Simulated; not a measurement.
## Gd: single-point calculation (part 2 of 2)

Continued. System: Gd (4 atoms in the cell). Method: DFT, PBE, PAW with the program's default frozen-core files, fully relativistic files with spin-orbit coupling; cutoff 420 eV, 5×8×5 k-mesh, Fermi–Dirac smearing of 0.05 eV. The structure derives from an entry of the Crystallography Open Database. It belongs to a series of runs on one base structure; here: moments start +--+; spin-orbit coupling, moments along 100, PAW files.

Geometry of the input (Å; fractional positions):
```
0.0000  0.0000  5.7826
3.6360  0.0000  0.0000
0.0000  6.2977  0.0000
Gd 0.2500  1.0000  0.3333
Gd 0.2500  0.5000  0.8333
Gd 0.7500  0.5000  0.1667
Gd 0.7500  0.0000  0.6667
```

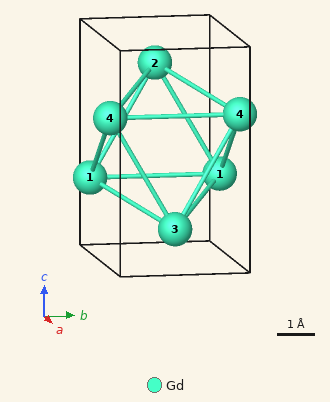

**Figure 1.** The structure (ball-and-stick view of the cell of the calculation, seen slightly off an axis; atoms are numbered from 1 in the order of the input). An atom can appear more than once, as a periodic image.

**Output, continued**
```
--- Occupation matrices: 4 shells (Löwdin-built; ε = 2.00e-2, provisional) ---
  Gd0 f_4F: site group D3h (-6m2); on the run's cell C2v (mm2)
  Gd0 f_4F spinor Tr n = 7.1160  λ = 0.003 0.005 0.006 0.011 0.023 0.035 0.039 0.999 0.999 0.999 0.999 0.999 0.999 0.999  [7× z3 0.14 E1/2(0.43)/E1/2(1.00) | 7× x(x2-3y2) 0.14 E1/2(0.43)/E1/2(1.00)]
  Gd1 f_4F: site group D3h (-6m2); on the run's cell C2v (mm2)
  Gd1 f_4F spinor Tr n = 7.1160  λ = 0.003 0.005 0.006 0.011 0.023 0.035 0.039 0.999 0.999 0.999 0.999 0.999 0.999 0.999  [7× z3 0.14 E1/2(0.43)/E1/2(1.00) | 7× x(x2-3y2) 0.14 E1/2(0.43)/E1/2(1.00)]
  Gd2 f_4F: site group D3h (-6m2); on the run's cell C2v (mm2)
  Gd2 f_4F spinor Tr n = 7.1160  λ = 0.003 0.005 0.006 0.011 0.023 0.035 0.039 0.999 0.999 0.999 0.999 0.999 0.999 0.999  [7× z3 0.14 E1/2(0.43)/E1/2(1.00) | 7× x(x2-3y2) 0.14 E1/2(0.43)/E1/2(1.00)]
  Gd3 f_4F: site group D3h (-6m2); on the run's cell C2v (mm2)
  Gd3 f_4F spinor Tr n = 7.1160  λ = 0.003 0.005 0.006 0.011 0.023 0.035 0.039 0.999 0.999 0.999 0.999 0.999 0.999 0.999  [7× z3 0.14 E1/2(0.43)/E1/2(1.00) | 7× x(x2-3y2) 0.14 E1/2(0.43)/E1/2(1.00)]
  Tr n, λ and their labels are of the run-group-symmetrised matrices; stabiliser: 16 of 32 elements of G0×{1,Θ} (closed), max defect 4.5e-15 at τ = 4.2e-3
settings of this run that can trade accuracy for cost: output.eigenvalues: false. Do not mix this run's numbers with those of runs without the same settings; the input reference describes each key
```

**File rho_z.tsv**
```
# z_ang	rho[e/angstrom^3]	m_x[e/angstrom^3]	m_y[e/angstrom^3]	m_z[e/angstrom^3]	m_norm[e/angstrom^3]
# format = dft-planar-average/11
# lattice	0.000000000	0.000000000	5.782600000
# lattice	3.636000000	0.000000000	0.000000000
# lattice	0.000000000	6.297736736	0.000000000
# sites	4
# site	64	3.636000000	2.099245579	1.445650000
# site	64	1.818000000	5.248113947	1.445650000
# site	64	1.818000000	1.049622789	4.336950000
# site	64	0.000000000	4.198491157	4.336950000
0.000000	1.465941e-1	9.654075e-19	-1.214306e-20	-1.720642e-2	1.720992e-2
0.139950	1.613075e-1	1.068315e-18	2.818926e-21	-1.926433e-2	1.926770e-2
0.279899	2.089163e-1	1.594414e-18	5.328854e-20	-2.892176e-2	2.900300e-2
0.419849	2.968273e-1	3.235446e-18	-3.458605e-20	-5.817047e-2	5.874351e-2
0.559799	4.258142e-1	6.863308e-18	1.498910e-20	-1.233983e-1	1.250680e-1
0.699749	5.771482e-1	1.263166e-17	1.193978e-19	-2.274753e-1	2.309822e-1
0.839698	7.140115e-1	1.905168e-17	-4.228388e-20	-3.429252e-1	3.490872e-1
0.979648	8.011083e-1	2.332146e-17	7.665309e-20	-4.195831e-1	4.298597e-1
1.119598	8.228513e-1	2.314059e-17	9.757820e-21	-4.165212e-1	4.337354e-1
1.259547	7.880312e-1	1.835930e-17	-5.258381e-20	-3.304979e-1	3.622581e-1
1.399497	7.288187e-1	1.073917e-17	1.799776e-20	-1.930420e-1	2.634023e-1
1.539447	6.909063e-1	2.172972e-18	8.088148e-20	-3.896636e-2	2.040680e-1
1.679396	7.045231e-1	-6.468323e-18	-1.235990e-20	1.166523e-1	2.251216e-1
1.819346	7.586808e-1	-1.474691e-17	1.621966e-19	2.656767e-1	3.120036e-1
1.959296	8.110192e-1	-2.123733e-17	-1.112391e-19	3.824284e-1	4.053291e-1
2.099246	8.201660e-1	-2.380999e-17	-3.794708e-20	4.292606e-1	4.425042e-1
2.239195	7.653267e-1	-2.158019e-17	-2.341877e-20	3.893150e-1	3.972972e-1
2.379145	6.499099e-1	-1.590811e-17	-1.297790e-19	2.866864e-1	2.913908e-1
2.519095	5.007384e-1	-9.527413e-18	6.095927e-20	1.715197e-1	1.740214e-1
2.659044	3.568059e-1	-4.736710e-18	4.050850e-20	8.552060e-2	8.652922e-2
2.798994	2.474548e-1	-2.246255e-18	2.331035e-20	4.002453e-2	4.029836e-2
2.938944	1.805464e-1	-1.266778e-18	-3.328501e-20	2.261121e-2	2.261507e-2
3.078894	1.502138e-1	-9.856516e-19	4.098284e-20	1.767358e-2	1.767703e-2
3.218843	1.502138e-1	-9.677860e-19	4.943962e-20	1.767358e-2	1.767703e-2
3.358793	1.805464e-1	-1.253920e-18	2.764716e-21	2.261121e-2	2.261507e-2
3.498743	2.474548e-1	-2.222127e-18	-6.369688e-20	4.002453e-2	4.029836e-2
3.638692	3.568059e-1	-4.745621e-18	-4.143008e-20	8.552060e-2	8.652922e-2
3.778642	5.007384e-1	-9.506339e-18	1.436568e-21	1.715197e-1	1.740214e-1
3.918592	6.499099e-1	-1.595910e-17	1.431147e-19	2.866864e-1	2.913908e-1
4.058541	7.653267e-1	-2.164103e-17	-5.421011e-21	3.893150e-1	3.972972e-1
4.198491	8.201660e-1	-2.384627e-17	4.510281e-20	4.292606e-1	4.425042e-1
4.338441	8.110192e-1	-2.126055e-17	1.235990e-20	3.824284e-1	4.053291e-1
4.478391	7.586808e-1	-1.472650e-17	-6.852158e-20	2.656767e-1	3.120036e-1
4.618340	7.045231e-1	-6.477593e-18	-2.016616e-20	1.166523e-1	2.251216e-1
4.758290	6.909063e-1	2.155543e-18	-3.577867e-20	-3.896636e-2	2.040680e-1
4.898240	7.288187e-1	1.072786e-17	-5.659535e-20	-1.930420e-1	2.634023e-1
5.038189	7.880312e-1	1.831632e-17	-9.020562e-20	-3.304979e-1	3.622581e-1
5.178139	8.228513e-1	2.311646e-17	-4.044074e-20	-4.165212e-1	4.337354e-1
5.318089	8.011083e-1	2.329534e-17	9.053088e-20	-4.195831e-1	4.298597e-1
5.458039	7.140115e-1	1.901692e-17	1.362300e-19	-3.429252e-1	3.490872e-1
5.597988	5.771482e-1	1.263603e-17	-2.209062e-20	-2.274753e-1	2.309822e-1
5.737938	4.258142e-1	6.834031e-18	1.263096e-20	-1.233983e-1	1.250680e-1
5.877888	2.968273e-1	3.203651e-18	6.197571e-20	-5.817047e-2	5.874351e-2
6.017837	2.089163e-1	1.614108e-18	2.344587e-20	-2.892176e-2	2.900300e-2
6.157787	1.613075e-1	1.061991e-18	1.458252e-20	-1.926433e-2	1.926770e-2
```

**File v_z.tsv**
```
# z_ang	v_es[eV]	v_tot[eV]	b_x[eV]	b_y[eV]	b_z[eV]
# format = dft-planar-average/11
# xc	pbe
# density_cutoff_ev	1680
# datasets	Gd=:simpson_from_first_knot:soft
# lattice	0.000000000	0.000000000	5.782600000
# lattice	3.636000000	0.000000000	0.000000000
# lattice	0.000000000	6.297736736	0.000000000
# sites	4
# site	64	3.636000000	2.099245579	1.445650000
# site	64	1.818000000	5.248113947	1.445650000
# site	64	1.818000000	1.049622789	4.336950000
# site	64	0.000000000	4.198491157	4.336950000
0.000000	1.110557e1	2.939507e0	-1.434156e-17	5.811324e-19	2.580604e-1
0.139950	1.078515e1	2.502455e0	-1.421354e-17	4.406198e-19	2.567936e-1
0.279899	9.974487e0	1.364791e0	-1.361032e-17	5.082740e-19	2.438106e-1
0.419849	8.933009e0	-1.313469e-1	-1.142717e-17	5.490400e-19	2.053570e-1
0.559799	7.843550e0	-1.670271e0	-8.682291e-18	1.743397e-19	1.560031e-1
0.699749	6.801180e0	-3.088689e0	-6.796213e-18	-1.500536e-19	1.216887e-1
0.839698	5.850444e0	-4.360614e0	-5.733695e-18	-7.762888e-20	1.030515e-1
0.979648	5.009078e0	-5.482181e0	-4.822531e-18	1.093743e-18	8.747535e-2
1.119598	4.223506e0	-6.519405e0	-3.770421e-18	-1.762479e-18	6.791929e-2
1.259547	3.479222e0	-7.483105e0	-2.459838e-18	1.755540e-18	4.473779e-2
1.399497	2.890083e0	-8.229406e0	-1.183949e-18	-5.516421e-19	2.279508e-2
1.539447	2.604681e0	-8.587403e0	-2.844947e-19	4.787837e-19	4.347303e-3
1.679396	2.702119e0	-8.465286e0	7.346554e-19	7.008283e-19	-1.325045e-2
1.819346	3.155228e0	-7.895150e0	1.908196e-18	1.144917e-18	-3.331085e-2
1.959296	3.841521e0	-7.016898e0	3.114696e-18	1.249001e-19	-5.652796e-2
2.099246	4.613290e0	-6.006637e0	4.286068e-18	9.089951e-19	-7.831690e-2
2.239195	5.418098e0	-4.937635e0	5.370270e-18	1.942890e-19	-9.552583e-2
2.379145	6.311860e0	-3.744104e0	6.177350e-18	7.563394e-19	-1.112097e-1
2.519095	7.313410e0	-2.397167e0	7.543445e-18	4.822531e-19	-1.362816e-1
2.659044	8.386352e0	-9.106121e-1	9.990272e-18	1.235990e-20	-1.800412e-1
2.798994	9.469036e0	6.398701e-1	1.264451e-17	-2.862294e-19	-2.277140e-1
2.938944	1.042385e1	2.000535e0	1.397309e-17	7.389922e-19	-2.529349e-1
3.078894	1.102246e1	2.826902e0	1.438238e-17	3.989864e-19	-2.578961e-1
3.218843	1.102246e1	2.826902e0	1.434313e-17	-6.938894e-21	-2.578961e-1
3.358793	1.042385e1	2.000535e0	1.398100e-17	-8.673617e-20	-2.529349e-1
3.498743	9.469036e0	6.398701e-1	1.264787e-17	3.044440e-19	-2.277140e-1
3.638692	8.386352e0	-9.106121e-1	1.004925e-17	6.505213e-20	-1.800412e-1
3.778642	7.313410e0	-2.397167e0	7.640156e-18	-3.433668e-19	-1.362816e-1
3.918592	6.311860e0	-3.744104e0	6.188626e-18	2.476318e-19	-1.112097e-1
4.058541	5.418098e0	-4.937635e0	5.329938e-18	-1.203031e-18	-9.552583e-2
4.198491	4.613290e0	-6.006637e0	4.397524e-18	3.989864e-19	-7.831690e-2
4.338441	3.841521e0	-7.016898e0	3.100818e-18	1.105019e-18	-5.652796e-2
4.478391	3.155228e0	-7.895150e0	1.828832e-18	1.023487e-19	-3.331085e-2
4.618340	2.702119e0	-8.465286e0	6.847821e-19	-2.983724e-19	-1.325045e-2
4.758290	2.604681e0	-8.587403e0	-2.164068e-19	1.155326e-18	4.347303e-3
4.898240	2.890083e0	-8.229406e0	-1.267215e-18	-9.627715e-19	2.279508e-2
5.038189	3.479222e0	-7.483105e0	-2.442274e-18	-1.155326e-18	4.473779e-2
5.178139	4.223506e0	-6.519405e0	-3.792756e-18	-3.321995e-19	6.791929e-2
5.318089	5.009078e0	-5.482181e0	-4.817327e-18	-5.182486e-19	8.747535e-2
5.458039	5.850444e0	-4.360614e0	-5.679485e-18	-4.090356e-19	1.030515e-1
5.597988	6.801180e0	-3.088689e0	-6.733763e-18	-1.168770e-19	1.216887e-1
5.737938	7.843550e0	-1.670271e0	-8.702023e-18	-1.169854e-19	1.560031e-1
5.877888	8.933009e0	-1.313469e-1	-1.138532e-17	-8.857932e-20	2.053570e-1
6.017837	9.974487e0	1.364791e0	-1.351393e-17	-8.625912e-19	2.438106e-1
6.157787	1.078515e1	2.502455e0	-1.447887e-17	-5.360296e-19	2.567936e-1
```

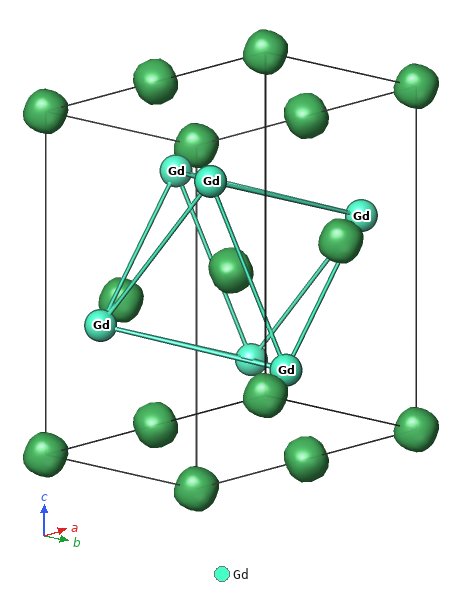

**Figure 2.** Isosurface of the ELF at 0.65 (green), seen at an oblique angle. Only the valence region is drawn (cores and ρ < 0.01 e/Å³ removed). Sticks mark near contacts. The outline is the calculation cell. Along the contacts the grid gives the following. Gd–Gd (3.57 Å): the ELF is about 0.15 at the midpoint (no shared electron pair). Gd–Gd (3.64 Å): the ELF is about 0.20 at the midpoint (no localised pair between them). The plotted fields are those of the smooth pseudo-waves, so they aren't physical inside the PAW spheres.

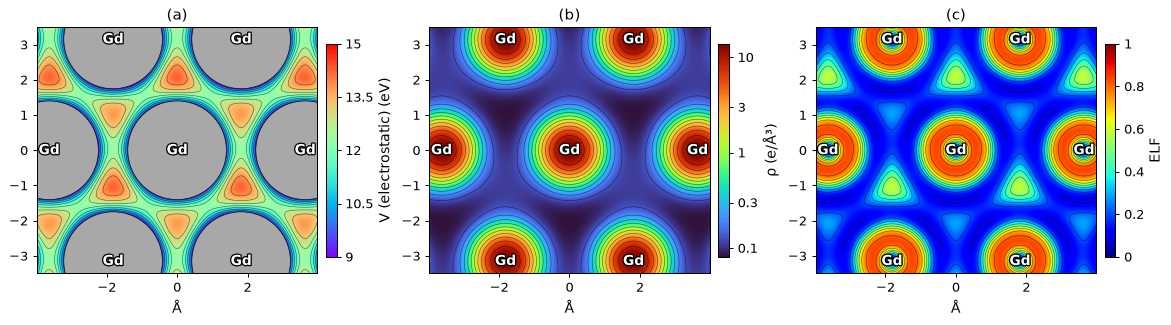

**Figure 3.** (a) electrostatic potential (local pseudopotential plus Hartree) felt by an electron; (b) valence electron density; (c) electron localisation function on the (100) plane of the calculation cell. Grey discs, where drawn, cover atomic cores. The section cuts through Gd sites. Gd–Gd (3.64 Å): ρ is about 0.1 e/Å³ halfway; the ELF is about 0.20 at the midpoint (no shared electron pair). Away from the nuclei the density in this plane falls to 0.08 e/Å³ at its lowest. The ELF has a maximum of about 0.60 in the space between the atoms. The strong features right at Gd lie inside the PAW spheres (semicore, d or f shells) and say nothing about bonding. Outside the cores the potential energy rises away from the atoms and is highest about 2.1 Å from the nearest atoms; outside the discs it spans about 5 eV, and its zero is arbitrary.

**Key numbers**

```json
{"quantity": "outcome", "value": "converged"}
{"quantity": "space group (tolerance 0.01 Å)", "value": "P6₃/mmc (194)"}
{"quantity": "electrons treated", "value": "72"}
{"quantity": "free energy", "value": "−37369.3769 eV"}
{"quantity": "Fermi energy", "value": "12.168 eV"}
{"quantity": "net moment of the cell", "value": "0.00 μB"}
{"quantity": "integrated absolute moment", "value": "29.01 μB"}
{"quantity": "wall time", "value": "3 min (CPU time 5.9 min)"}
{"quantity": "peak memory", "value": "1.8 GiB"}
```
